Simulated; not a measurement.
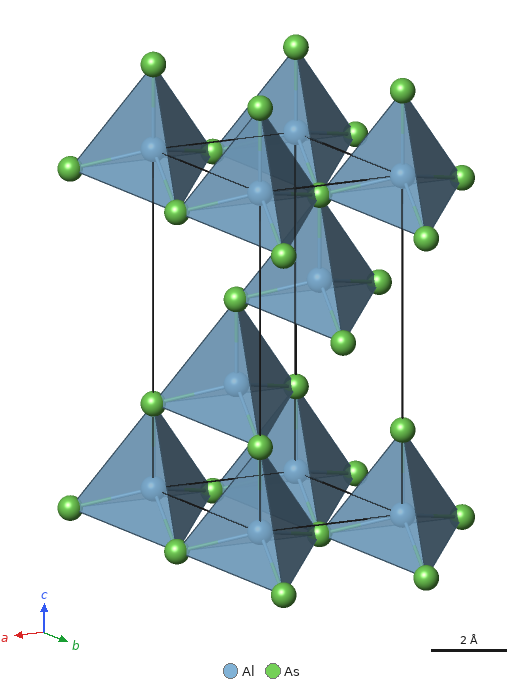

View from a general direction, drawn as a polyhedral model. The lines enclose the conventional unit cell; boundary atoms appear with their images. Some atoms of the next cells are drawn as well. Cell: a = 3.963 Å, b = 3.963 Å, c = 10.001 Å, α = 90.00°, β = 90.00°, γ = 120.00°.

Describe the arrangement of the atoms.

The solid is AlAs. The structure has R3m (No. 160) symmetry and a rhombohedral (trigonal R) lattice. Cell content 3 Al, 3 As; Z = 3. The polyhedra are AlAs4 tetrahedra; they share corners. Al is coordinated by four As in a tetrahedral arrangement at about 2.4 to 2.5 Å. Each As atom has four Al in a tetrahedral arrangement at about 2.4 to 2.5 Å around it. The bonds build a three-dimensional framework.

The structure was taken from a structure as deposited in the Crystallography Open Database. The cell was then strained or its atoms displaced on purpose. The program was used for an electronic-structure calculation on it.

Time and hardware: the run behind this (2 atoms in its input) took 9.8 s of wall time on one thread of Intel Xeon Platinum 8488C (Sapphire Rapids), with a peak memory of 0.48 GiB. The host was shared, so the time is rough. The program was a development build.
